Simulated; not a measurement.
ZnSe: geometry relaxation (part 3 of 3)

Continued. System: ZnSe (slab, 14 atoms in the cell). Method: DFT PBEsol, scalar-relativistic, plane waves, PAW, no spin polarisation; cutoff 420 eV, 7×5×1 k-mesh, Gaussian smearing of 0.05 eV. The structure derives from an entry of the Crystallography Open Database.

Geometry of the input (Å; fractional positions):
```
3.9833  0.0000  0.0000
0.0000  5.6332  0.0000
0.0000  0.0000  26.9498
Zn 0.5000  0.5000  0.2783
Se 0.0000  0.7500  0.2783
Zn 0.0000  0.0000  0.3522
Se 0.5000  0.2500  0.3522
Zn 0.5000  0.5000  0.4261
Se 0.0000  0.7500  0.4261
Zn 0.0000  0.0000  0.5000
Se 0.5000  0.2500  0.5000
Zn 0.5000  0.5000  0.5739
Se 0.0000  0.7500  0.5739
Zn 0.0000  0.0000  0.6478
Se 0.5000  0.2500  0.6478
Zn 0.5000  0.5000  0.7217
Se 0.0000  0.7500  0.7217
```

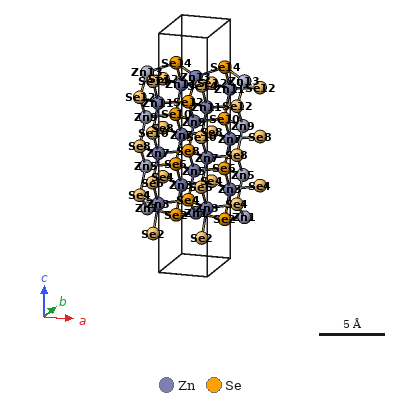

Fig. 1: The geometry at step 4 of the log (ball-and-stick view of the cell of the calculation, with the vacuum cut short, seen slightly off an axis; neighbours outside the cell are drawn fainter; atoms are numbered from 1 in the order of the input).

**Output, continued**
```
  k-point 2: bands = ["-46.1609", "-46.1609", "-46.1551", "-46.1551", "-46.1550", "-46.1550", "-46.1326", "-46.1326", "-46.1286", "-46.1286", "-46.1144", "-46.1133", "-46.1111", "-46.1100", "-46.1061", "-46.0862", "-46.0861", "-46.0825", "-46.0825", "-46.0810", "-46.0809", "-46.0805", "-46.0805", "-46.0758", "-46.0758", "-45.7659", "-45.7659", "-45.7578", "-45.7578", "-45.7283", "-45.7283", "-45.7028", "-45.7028", "-45.6973", "-45.6973", "-12.1582", "-12.0151", "-11.8510", "-11.8052", "-11.7380", "-11.4491", "-11.4472", "-5.8431", "-5.8062", "-5.7507", "-5.7504", "-5.7356", "-5.7091", "-5.6963", "-5.6935", "-5.6760", "-5.6657", "-5.6599", "-5.6555", "-5.6441", "-5.6310", "-5.6162", "-5.5899", "-5.5745", "-5.5046", "-5.5030", "-5.4552", "-5.4499", "-5.4259", "-5.4258", "-5.3932", "-5.3851", "-5.3773", "-5.3756", "-5.3753", "-5.3606", "-5.3492", "-5.3321", "-5.3253", "-5.3249", "-5.2753", "-5.2751", "-4.2768", "-4.0678", "-3.5693", "-3.1991", "-2.6926", "-2.1085", "-1.7209", "-0.8681", "-0.6946", "-0.6386", "-0.4976", "-0.4523", "-0.2293", "-0.2197", "-0.0605", "-0.0110", "-0.0078", "0.0640", "0.1006", "0.1704", "0.2054", "3.4985", "3.5383", "3.8711", "3.8989", "4.2573", "4.3000", "4.5032", "4.9501", "5.3630", "5.4834", "6.0923", "6.2059", "6.7558", "6.9338", "7.0751", "7.1230", "7.2078", "7.3444", "7.3708", "7.4612"]
  k-point 11: bands = ["-46.1608", "-46.1608", "-46.1552", "-46.1552", "-46.1550", "-46.1550", "-46.1324", "-46.1324", "-46.1287", "-46.1287", "-46.1144", "-46.1134", "-46.1109", "-46.1098", "-46.1061", "-46.0860", "-46.0859", "-46.0826", "-46.0826", "-46.0809", "-46.0809", "-46.0805", "-46.0805", "-46.0757", "-46.0757", "-45.7656", "-45.7656", "-45.7579", "-45.7579", "-45.7284", "-45.7284", "-45.7028", "-45.7028", "-45.6972", "-45.6972", "-11.7700", "-11.6794", "-11.6263", "-11.5441", "-11.4985", "-11.1403", "-11.1356", "-5.7471", "-5.7377", "-5.6877", "-5.6871", "-5.6734", "-5.6690", "-5.6591", "-5.6458", "-5.6164", "-5.6104", "-5.6038", "-5.6025", "-5.5847", "-5.5823", "-5.4900", "-5.4875", "-5.4750", "-5.4595", "-5.4392", "-5.4334", "-5.4065", "-5.4041", "-5.3857", "-5.3789", "-5.3767", "-5.3713", "-5.3615", "-5.3329", "-5.3303", "-5.2771", "-5.2277", "-5.1876", "-5.1773", "-5.1258", "-5.1161", "-4.4001", "-4.2055", "-4.0758", "-3.8606", "-3.8483", "-3.5653", "-3.5320", "-2.1127", "-2.1002", "-1.7133", "-1.6435", "-1.3773", "-1.2680", "-0.9212", "-0.8428", "-0.6090", "-0.5977", "-0.3332", "-0.2057", "-0.0164", "0.0365", "3.6120", "4.0321", "4.1413", "4.7146", "4.8707", "5.0769", "5.1880", "5.7420", "5.7930", "6.3293", "6.3508", "6.6816", "6.9043", "7.0617", "7.3431", "7.4588", "7.5232", "7.6928", "8.0668", "8.0887"]
--- Relaxed structure (6 steps of the walk, 6 accepted, 0 SCFs on fresh bases) ---
  F+E_penalty+E_count = -60944.01951322 eV   max|allowed force component| = 7.698e-3 eV/Å
  atoms:
    - { symbol: Zn, position: [0.5000000000000001, 0.5600455921044089, 0.2965922266558874] }
    - { symbol: Se, position: [0.0, 0.7577351287753956, 0.2719507752794223] }
    - { symbol: Zn, position: [0.0, -0.01749785533446838, 0.3485651314126033] }
    - { symbol: Se, position: [0.5000000000000001, 0.23455330744009534, 0.35317723227031683] }
    - { symbol: Zn, position: [0.5000000000000001, 0.48845947111535465, 0.42692381629791176] }
    - { symbol: Se, position: [0.0, 0.7403750966151661, 0.42527795900775284] }
    - { symbol: Zn, position: [0.0, -0.013945798895158644, 0.499999998686288] }
    - { symbol: Se, position: [0.5000000000000001, 0.236604346877112, 0.5000000005586417] }
    - { symbol: Zn, position: [0.5000000000000001, 0.4884594646595012, 0.5730761824245465] }
    - { symbol: Se, position: [0.0, 0.7403750948030673, 0.5747220423553112] }
    - { symbol: Zn, position: [0.0, -0.017497864044385317, 0.6514348664501116] }
    - { symbol: Se, position: [0.5000000000000001, 0.2345533034435798, 0.6468227699939116] }
    - { symbol: Zn, position: [0.5000000000000001, 0.5600455885634124, 0.7034077730960724] }
    - { symbol: Se, position: [0.0, 0.757735123876919, 0.7280492255112233] }
```

**Trajectory as extended XYZ (Å, eV, eV/Å), 6 frames, from step=1 to step=6**
```
14
Lattice="3.9833 0.0000 0.0000 0.0000 5.6332 0.0000 0.0000 0.0000 26.9498" Properties=species:S:1:pos:R:3:forces:R:3 step=1 energy=-60942.98572
Zn    1.9916    2.8166    7.5000    0.0000   1.0527   1.0735
Se    0.0000    4.2249    7.5000    0.0000  -0.5129  -0.8812
Zn    0.0000    0.0000    9.4916    0.0000  -0.2344   0.0155
Se    1.9916    1.4083    9.4916    0.0000  -0.3873  -0.3284
Zn    1.9916    2.8166   11.4833    0.0000   0.1635   0.0523
Se    0.0000    4.2249   11.4833    0.0000  -0.0197   0.0948
Zn    0.0000    0.0000   13.4749    0.0000  -0.0907   0.0000
Se    1.9916    1.4083   13.4749    0.0000  -0.0332   0.0000
Zn    1.9916    2.8166   15.4665    0.0000   0.1635  -0.0523
Se    0.0000    4.2249   15.4665    0.0000  -0.0197  -0.0948
Zn    0.0000    0.0000   17.4582    0.0000  -0.2344  -0.0155
Se    1.9916    1.4083   17.4582    0.0000  -0.3873   0.3284
Zn    1.9916    2.8166   19.4498    0.0000   1.0527  -1.0735
Se    0.0000    4.2249   19.4498    0.0000  -0.5129   0.8812
14
Lattice="3.9833 0.0000 0.0000 0.0000 5.6332 0.0000 0.0000 0.0000 26.9498" Properties=species:S:1:pos:R:3:forces:R:3 step=2 energy=-60943.62596
Zn    1.9916    2.9406    7.6502    0.0000   0.5293   0.7296
Se    0.0000    4.2517    7.3911    0.0000  -0.2196  -0.3653
Zn    0.0000   -0.0610    9.4653    0.0000  -0.1972  -0.1491
Se    1.9916    1.3482    9.4892    0.0000  -0.0163  -0.1813
Zn    1.9916    2.8083   11.4750    0.0000  -0.0317   0.0006
Se    0.0000    4.2118   11.4902    0.0000  -0.0532  -0.0293
Zn    0.0000   -0.0105   13.4749    0.0000   0.0271   0.0000
Se    1.9916    1.4023   13.4749    0.0000  -0.0490   0.0000
Zn    1.9916    2.8083   15.4749    0.0000  -0.0317  -0.0006
Se    0.0000    4.2118   15.4597    0.0000  -0.0532   0.0293
Zn    0.0000   -0.0610   17.4845    0.0000  -0.1972   0.1490
Se    1.9916    1.3482   17.4606    0.0000  -0.0163   0.1813
Zn    1.9916    2.9406   19.2996    0.0000   0.5292  -0.7296
Se    0.0000    4.2517   19.5587    0.0000  -0.2196   0.3653
14
Lattice="3.9833 0.0000 0.0000 0.0000 5.6332 0.0000 0.0000 0.0000 26.9498" Properties=species:S:1:pos:R:3:forces:R:3 step=3 energy=-60943.93033
Zn    1.9916    3.0512    7.8107    0.0000   0.1918   0.3411
Se    0.0000    4.2597    7.3308    0.0000  -0.0340  -0.0996
Zn    0.0000   -0.1004    9.4238    0.0000  -0.0594  -0.1490
Se    1.9916    1.3262    9.4848    0.0000   0.0150  -0.0230
Zn    1.9916    2.7860   11.4711    0.0000  -0.0793   0.0113
Se    0.0000    4.1946   11.4738    0.0000  -0.0192   0.0048
Zn    0.0000   -0.0261   13.4749    0.0000  -0.0214   0.0000
Se    1.9916    1.3823   13.4749    0.0000  -0.0085   0.0000
Zn    1.9916    2.7860   15.4787    0.0000  -0.0793  -0.0113
Se    0.0000    4.1946   15.4760    0.0000  -0.0192  -0.0048
Zn    0.0000   -0.1004   17.5260    0.0000  -0.0594   0.1490
Se    1.9916    1.3262   17.4651    0.0000   0.0150   0.0230
Zn    1.9916    3.0512   19.1391    0.0000   0.1918  -0.3411
Se    0.0000    4.2597   19.6191    0.0000  -0.0340   0.0995
14
Lattice="3.9833 0.0000 0.0000 0.0000 5.6332 0.0000 0.0000 0.0000 26.9498" Properties=species:S:1:pos:R:3:forces:R:3 step=4 energy=-60944.01673
Zn    1.9916    3.1462    7.9792    0.0000   0.0337   0.0188
Se    0.0000    4.2793    7.3310    0.0000  -0.0616   0.0061
Zn    0.0000   -0.1091    9.4081    0.0000   0.0388  -0.0339
Se    1.9916    1.3183    9.5178    0.0000   0.0054  -0.0321
Zn    1.9916    2.7541   11.4948    0.0000  -0.0217   0.0420
Se    0.0000    4.1698   11.4655    0.0000   0.0052   0.0297
Zn    0.0000   -0.0636   13.4749    0.0000  -0.0514   0.0000
Se    1.9916    1.3375   13.4749    0.0000   0.0517   0.0000
Zn    1.9916    2.7541   15.4550    0.0000  -0.0217  -0.0420
Se    0.0000    4.1698   15.4844    0.0000   0.0052  -0.0297
Zn    0.0000   -0.1091   17.5417    0.0000   0.0388   0.0339
Se    1.9916    1.3183   17.4320    0.0000   0.0054   0.0321
Zn    1.9916    3.1462   18.9707    0.0000   0.0337  -0.0188
Se    0.0000    4.2793   19.6188    0.0000  -0.0616  -0.0061
14
Lattice="3.9833 0.0000 0.0000 0.0000 5.6332 0.0000 0.0000 0.0000 26.9498" Properties=species:S:1:pos:R:3:forces:R:3 step=5 energy=-60944.01920
Zn    1.9916    3.1550    7.9919    0.0000   0.0019  -0.0035
Se    0.0000    4.2694    7.3294    0.0000  -0.0021   0.0031
Zn    0.0000   -0.1039    9.3983    0.0000   0.0223  -0.0089
Se    1.9916    1.3211    9.5155    0.0000  -0.0187   0.0021
Zn    1.9916    2.7512   11.5004    0.0000  -0.0004   0.0172
Se    0.0000    4.1705   11.4634    0.0000   0.0012  -0.0005
Zn    0.0000   -0.0718   13.4749    0.0000  -0.0192   0.0000
Se    1.9916    1.3362   13.4749    0.0000   0.0107   0.0000
Zn    1.9916    2.7512   15.4494    0.0000  -0.0004  -0.0172
Se    0.0000    4.1705   15.4864    0.0000   0.0012   0.0005
Zn    0.0000   -0.1039   17.5515    0.0000   0.0223   0.0089
Se    1.9916    1.3211   17.4343    0.0000  -0.0187  -0.0021
Zn    1.9916    3.1550   18.9579    0.0000   0.0019   0.0035
Se    0.0000    4.2694   19.6205    0.0000  -0.0021  -0.0031
14
Lattice="3.9833 0.0000 0.0000 0.0000 5.6332 0.0000 0.0000 0.0000 26.9498" Properties=species:S:1:pos:R:3:forces:R:3 step=6 energy=-60944.01951
Zn    1.9916    3.1548    7.9931    0.0000   0.0010  -0.0001
Se    0.0000    4.2685    7.3290    0.0000  -0.0017   0.0017
Zn    0.0000   -0.0986    9.3938    0.0000   0.0008   0.0035
Se    1.9916    1.3213    9.5181    0.0000  -0.0020  -0.0021
Zn    1.9916    2.7516   11.5055    0.0000   0.0003   0.0043
Se    0.0000    4.1707   11.4612    0.0000  -0.0003  -0.0077
Zn    0.0000   -0.0786   13.4749    0.0000   0.0011   0.0000
Se    1.9916    1.3328   13.4749    0.0000   0.0027   0.0000
Zn    1.9916    2.7516   15.4443    0.0000   0.0003  -0.0043
Se    0.0000    4.1707   15.4887    0.0000  -0.0003   0.0077
Zn    0.0000   -0.0986   17.5561    0.0000   0.0008  -0.0035
Se    1.9916    1.3213   17.4318    0.0000  -0.0020   0.0021
Zn    1.9916    3.1548   18.9567    0.0000   0.0010   0.0001
Se    0.0000    4.2685   19.6208    0.0000  -0.0017  -0.0017
```

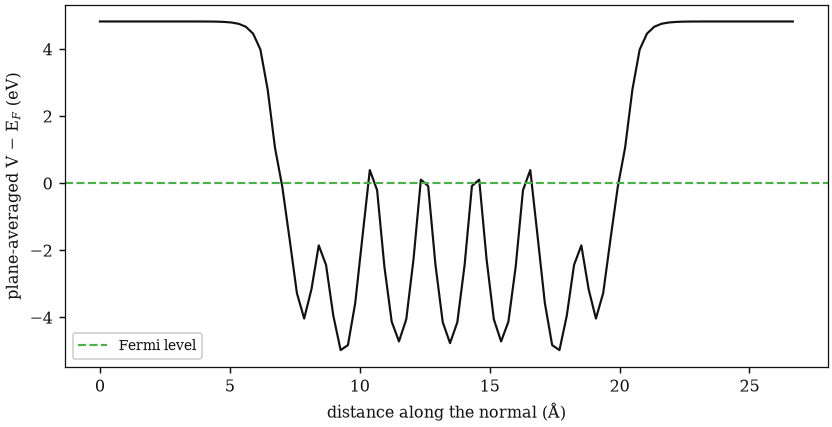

Fig. 2: Plane average of the electrostatic potential energy of an electron across the cell, from the Fermi level. The vacuum level lies 4.82 eV above the Fermi level.

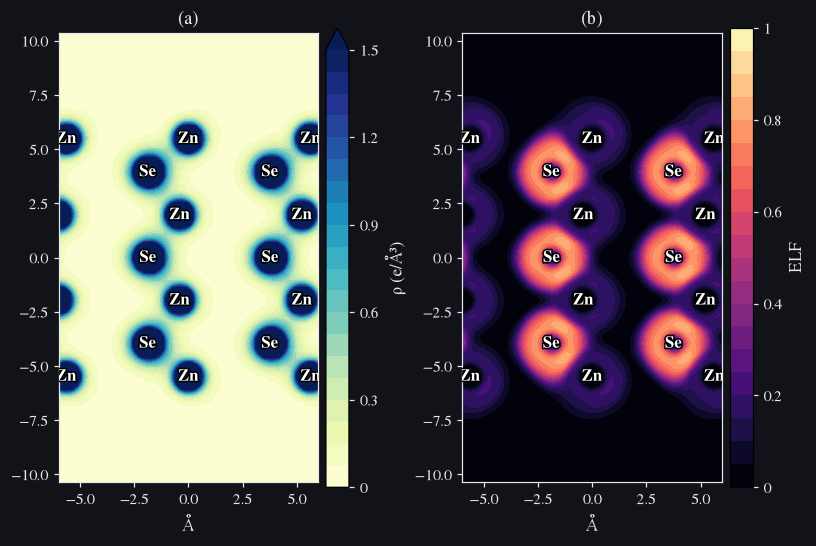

Fig. 3: (a) valence electron density; (b) electron localisation function on the (100) plane of the calculation cell, a cut from vacuum to vacuum. Zn–Se (2.38 Å): ρ is about 0.52 e/Å³ halfway; the ELF is about 0.60 at the midpoint. Zn–Se (2.45 Å): ρ at the midpoint is about 0.47 e/Å³; the ELF is about 0.60 at the midpoint. The density dies away to nearly zero in the vacuum. The fields are those of the smooth PAW valence density.

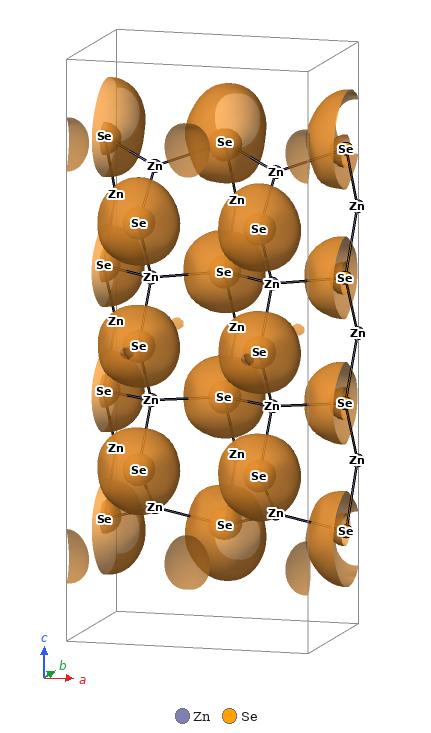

Fig. 4: Isosurface of the electron localisation function at 0.6 (orange), seen slightly off an axis. Only the valence region is drawn (cores and ρ < 0.01 e/Å³ removed). Sticks mark near contacts. Counts are for one cell; the picture repeats the cell along the surface. Profiles from the grid: Zn–Se (2.38 Å): the ELF is about 0.60 at the midpoint. Zn–Se (2.42 Å): the ELF is about 0.60 at the midpoint.

Time and hardware: the PBEsol relaxation behind this (14 atoms in its input) needed 3.8 min of wall time on 2 threads of Intel Xeon 6975P-C (Granite Rapids), with a peak memory of 1.5 GiB. Launch command: `dft run input.yaml --threads 2 --pin off --max-ram 5120MiB --backend cpu --events-out ev --progress --plain --runs-dir out`. The host was shared, so the time is rough. The program was a development build.
